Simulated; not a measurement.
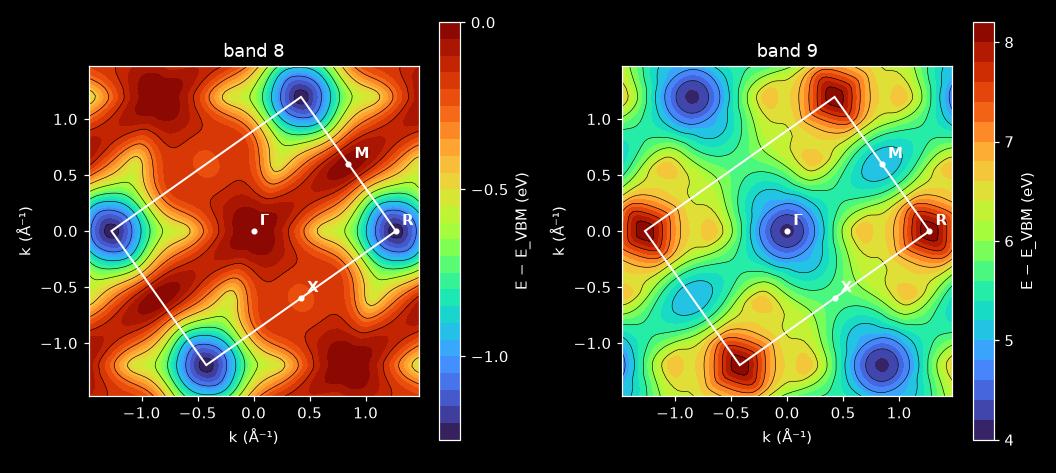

Two bands of CsBr in space group Pm-3m over the plane through Γ, R and M: the highest mostly filled and the lowest mostly empty one.

All numbers here come from DFT LDA, scalar-relativistic, plane waves, PAW; levels and slopes on a dense k mesh at the converged density. No spin polarisation. k mesh for the levels: 28×28×28. Cell and positions as given, without relaxation.

> Give both levels and their distance at the named points.

```tsv
point	lower band (eV)	upper band (eV)	distance (eV)
Γ	0.00	4.13	4.13
R	−1.22	8.20	9.42
M	−0.01	5.00	5.01
X	−0.22	5.72	5.94
```

> Where are the band edges of the whole zone?

The valence band has one maximum at Γ, three bands meeting there, with masses of 0.41 and 3.99 mₑ among them, each the same along x, y and z; the conduction band has one minimum at Γ, mass 0.29 mₑ in all directions. The gap is direct, 4.13 eV at this level of theory (semilocal functionals give gaps that are too small, and can reorder valleys that lie close). Another valley lies within 0.05 eV of an edge.

Spin-orbit coupling, left out here, can change the gap, its kind, the place of the band edges and the masses, since the compound holds Cs and Br.

Cost: the run behind this (2 atoms in its input) needed 29 s of wall time on one thread of Arm Neoverse V2, with a peak memory of 0.6 GiB. Launch command: `dft run input.yaml --threads 1 --pin off --max-ram 3072MiB --backend cpu --events-out ev --progress --plain --runs-dir out`. The host was shared, and the program was a development build.
